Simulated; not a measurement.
## A series of single points on Ta$_{2}$O$_{5}$

System: Ta$_{2}$O$_{5}$ (7 atoms in the cell).
Method: DFT r2SCAN, scalar-relativistic, plane waves, PAW, no spin polarisation.

The 7 runs differ only in the geometry, by a shift of atoms along one path in a fixed cell. The shift s is measured from run 4: O7 moves along the Cartesian direction (0.00, 0.00, 1.00), and O3, O4, O5 and O6 with it in fixed proportion. The structure derives from a Materials Project entry.

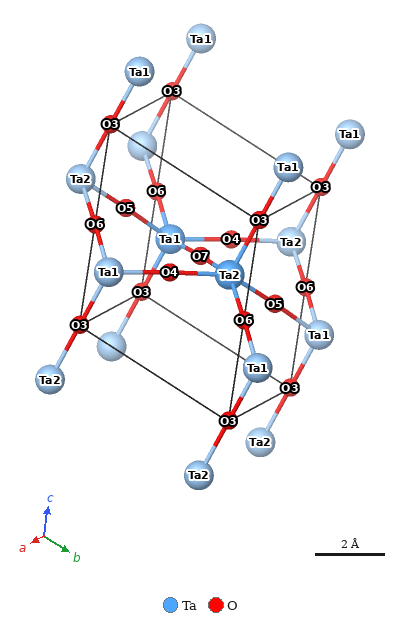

Figure 1. The structure of run 4 (ball-and-stick view of the reduced cell, seen slightly off an axis; neighbours outside the cell are drawn fainter; atoms are numbered from 1 in the order of the input). An atom can appear more than once, as a periodic image.

**Input of run 4**
```yaml
crystal:
  lattice:
    - [-2.6235558929, 2.6235558929, 4.775710604]
    - [2.6235558929, -2.6235558929, 4.775710604]
    - [2.6235558929, 2.6235558929, -4.775710604]
  atoms:
    - { symbol: Ta, position: [0.197247231, 0.197247231, 0.0] }
    - { symbol: Ta, position: [0.802752769, 0.802752769, 0.0] }
    - { symbol: O, position: [0.0039261173, 0.0039261173, 0.0] }
    - { symbol: O, position: [0.5039261173, 0.0039261173, 0.0] }
    - { symbol: O, position: [0.0039261173, 0.5039261173, 0.0] }
    - { symbol: O, position: [0.0039261173, 0.0039261173, 0.5] }
    - { symbol: O, position: [0.5039261173, 0.5039261173, 0.5] }
basis:
  ecutwfc: 500
kpoints:
  mp_grid: { grid: [8, 8, 8] }
hamiltonian:
  xc: r2scan
scf:
  occupations: { method: gaussian, width: 0.05 }
output:
  forces: true
  stress: true
  eigenvalues: true
```

Command:
```bash
dft run input.yaml --threads 2 --pin off --max-ram 5120MiB --backend cpu --events-out ev --progress --plain --runs-dir out
```

Lattice vectors (Å) and fractional positions of run 4:
```
  -2.623556    2.623556    4.775711
   2.623556   -2.623556    4.775711
   2.623556    2.623556   -4.775711
Ta  0.197247  0.197247  0.000000
Ta  0.802753  0.802753  0.000000
O   0.003926  0.003926  0.000000
O   0.503926  0.003926  0.000000
O   0.003926  0.503926  0.000000
O   0.003926  0.003926  0.500000
O   0.503926  0.503926  0.500000
```

Run 5 differs from it as follows:
```diff
-    - { symbol: O, position: [0.0039261173, 0.0039261173, 0.0] }
-    - { symbol: O, position: [0.5039261173, 0.0039261173, 0.0] }
-    - { symbol: O, position: [0.0039261173, 0.5039261173, 0.0] }
-    - { symbol: O, position: [0.0039261173, 0.0039261173, 0.5] }
-    - { symbol: O, position: [0.5039261173, 0.5039261173, 0.5] }
+    - { symbol: O, position: [0.0065435288, 0.0065435288, 0.0] }
+    - { symbol: O, position: [0.5065435288, 0.0065435288, 0.0] }
+    - { symbol: O, position: [0.0065435288, 0.5065435288, 0.0] }
+    - { symbol: O, position: [0.0065435288, 0.0065435288, 0.5] }
+    - { symbol: O, position: [0.5065435288, 0.5065435288, 0.5] }
```

**Results, with one run withheld**

```tsv
run	shift s of O7 (Å)	free energy per atom, from the lowest run given (meV)	pressure (GPa)	gap on the mesh (eV)	force along the path (eV/Å)
1	−0.1375	37.88	0.93	2.15	5.555
2	−0.0250	0.00	0.02	2.15	−0.652
3	−0.0125	1.75	0.06	2.15	−1.308
4	0.0000	4.68	0.13	2.15	−1.973
5	0.0250	?	?	?	?
6	0.0375	20.75	0.52	2.15	−4.056
7	0.0500	28.65	0.71	2.15	−4.792
```

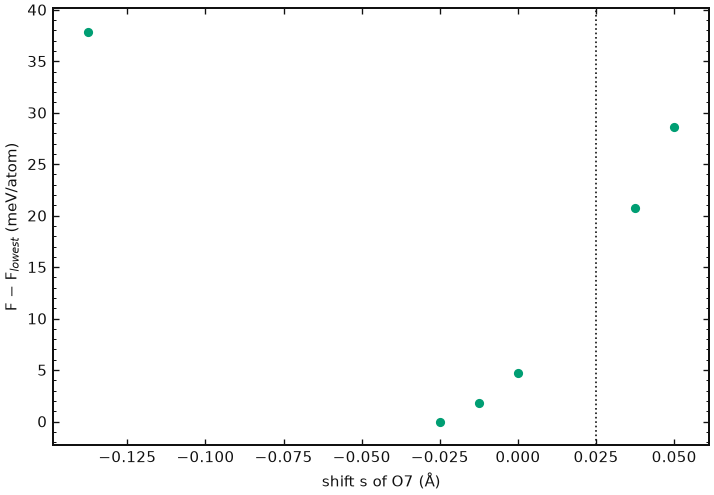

Figure 2. Free energy per atom of the runs given; the dotted line marks run 5.

Fit the runs given and predict run 5.

A cubic polynomial in the coordinate, fitted to the 6 runs given, misses them by at most 0.03 meV per atom. With x = s + 0.0146, it reads F = 1.3625 + 169.29 x + 3872.6 x² + 630.59 x³ (meV per atom). At run 5 it gives 14.18 meV per atom, and the run itself gives 14.15. The slope of the fit gives a force −dF/ds of −3.353 eV/Å along the path (summed over the atoms that move), and the printed forces give −3.343 eV/Å. The fit has its minimum at s = −0.0366 Å.

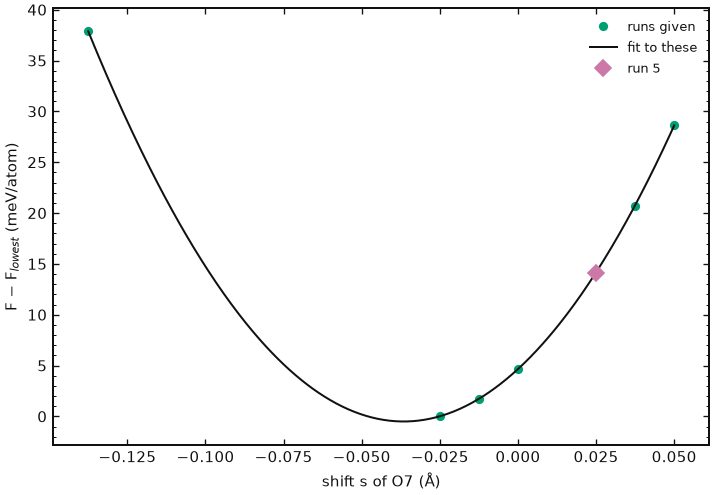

Figure 3. The fit and the withheld run.

**Output, shortened to warnings, some set-up lines, iterations and results (run 5)**
```
Basis set: ecut = 500 eV, 3321 PW (Γ), exchange–correlation on 180×180×180 points (64 copies of the dense FFT grid, shifted against one another)
Symmetry: 8 space group operations
k-points: 59 of 512 (time reversal used)
Initial density: superposition of atomic densities (neutral atoms: chi_scale 0, normalization atom), corrected by the library's trained network
[...]
SCF iter   1: F=—  HF=-22738.755876 eV  |F-HF|=—  |Δ(HF+E_count)|=         —  Δρ=9.50e-3  dr2=1.25e-1  dr2_τ=4.78e-1  ethr=1.77e-3  ⟨swp⟩=6.0  Hψ=8348  notcnv=0
SCF iter   2: F=—  HF=-22738.836548 eV  |F-HF|=—  |Δ(HF+E_count)|=   8.07e-2  Δρ=5.17e-3  dr2=1.28e-2  dr2_τ=7.24e-3  ethr=2.24e-4  ⟨swp⟩=2.2  Hψ=3997  notcnv=0  defer=144
SCF iter   3: F=—  HF=-22738.839301 eV  |F-HF|=—  |Δ(HF+E_count)|=   2.75e-3  Δρ=2.40e-3  dr2=4.64e-3  dr2_τ=4.47e-4  ethr=2.28e-5  ⟨swp⟩=2.3  Hψ=3122  notcnv=0  defer=85
SCF iter   4: F=—  HF=-22738.840494 eV  |F-HF|=—  |Δ(HF+E_count)|=   1.19e-3  Δρ=3.09e-4  dr2=1.95e-4  dr2_τ=1.09e-5  ethr=8.29e-6  ⟨swp⟩=2.0  Hψ=3015  notcnv=0  defer=85
SCF iter   5: F=—  HF=-22738.840710 eV  |F-HF|=—  |Δ(HF+E_count)|=   2.16e-4  Δρ=1.98e-4  dr2=6.80e-5  dr2_τ=6.26e-6  ethr=3.48e-7  ⟨swp⟩=2.0  Hψ=2956  notcnv=0  defer=85
SCF iter   6: F=—  HF=-22738.840863 eV  |F-HF|=—  |Δ(HF+E_count)|=   1.53e-4  Δρ=1.14e-4  dr2=1.77e-5  dr2_τ=1.84e-6  ethr=1.21e-7  ⟨swp⟩=2.0  Hψ=2994  notcnv=0  defer=85
SCF iter   7: F=—  HF=-22738.840867 eV  |F-HF|=—  |Δ(HF+E_count)|=   4.30e-6  Δρ=2.82e-5  dr2=1.39e-6  dr2_τ=1.74e-7  ethr=3.16e-8  ⟨swp⟩=2.0  Hψ=3072  notcnv=0  defer=85
SCF iter   8: F=—  HF=-22738.840868 eV  |F-HF|=—  |Δ(HF+E_count)|=   1.13e-6  Δρ=9.81e-6  dr2=2.09e-7  dr2_τ=1.62e-8  ethr=2.48e-9  ⟨swp⟩=2.0  Hψ=2674  notcnv=0  defer=85
SCF iter   9: F=-22738.840869 eV  HF=-22738.840869 eV  |F-HF|=6.21e-9  |Δ(HF+E_count)|=   1.84e-7  Δρ=3.41e-6  dr2=1.93e-8  dr2_τ=1.68e-9  ethr=1.79e-10  ⟨swp⟩=9.3  Hψ=8659  …
SCF 1 converged in 9 iterations: F = -22738.840869 eV  dr2 = 1.93e-8
SCF converged after 9 iterations
Free energy (F): -22738.840869 eV
Harris-Foulkes:  -22738.840869 eV  (|F-HF|=6.21e-9)
Internal energy: -22738.840869 eV  (E = F + TS)
E sigma→0 (E₀):  -22738.840869 eV
Fermi energy:    5.136354 eV
--- Per-component energies (eV) ---
  E_band       = -783.093956
  E_kinetic    = 1606.470829
  E_local      = -5725.165976  (includes V_loc(G=0)·N_el)
  E_nonlocal   = 267.780819
  E_hartree    = 2202.759622
  E_xc         = -771.422141
  E_vxc        = -967.070041  (∫ρ·V_xc dr)
  E_paw        = -17647.604491  (= ΣΔE_a)
  E_vpaw       = -427.751384  (= ΣTr[D̂ρ^β])
  E_aug_tail   = 0.005224  (compensation charges beyond the density's cutoff)
  E_vtau       = 57.121920  (kinetic-family band-sum trace: ∫τ·v_τ [+ j·A + Jᵃ·Aᵃ] dr)
  E_ewald      = -2669.992489
  E_core_change = -1.672265  (= ΣΔE_core)
  E_smearing   = -0.000000  (= −TS)
  E_closure    = -0.000000  (closes the sum)
  Σ components = -22738.840869   (vs F -22738.840869, Δ=0.00e0)
--- Forces (eV/Å), atoms counted from 1 ---
  atom   1  Ta     0.00000000    -0.00000000     1.98118622
  atom   2  Ta    -0.00000000     0.00000000     1.36128839
  atom   3  O      0.00000000    -0.00000000    -1.92925930
  atom   4  O      0.29440766    -0.29440766    -0.35332454
  atom   5  O     -0.29440766     0.29440766    -0.35332454
  atom   6  O      0.29440766     0.29440766    -0.35332454
  atom   7  O     -0.29440766    -0.29440766    -0.35332454
  max |Σ_I F_I| component: 8.29e-5 eV/Å
--- Stress (GPa, compression-positive) ---
        0.128106       0.000000      -0.000000
        0.000000       0.128106      -0.000000
       -0.000000       0.000000       0.833177
  P = ⅓ Tr σ = 0.3631 GPa (3.631 kbar)
```

Notes: Spin–orbit coupling is left out, which matters for Ta.

Run times: 7 timed runs behind this (r2SCAN single point; inputs of 7 atoms) needed 11 to 12 s of wall time each (median 11 s), on 2 threads of Intel Xeon 6975P-C (Granite Rapids). The hosts were shared, and the program was a development build.
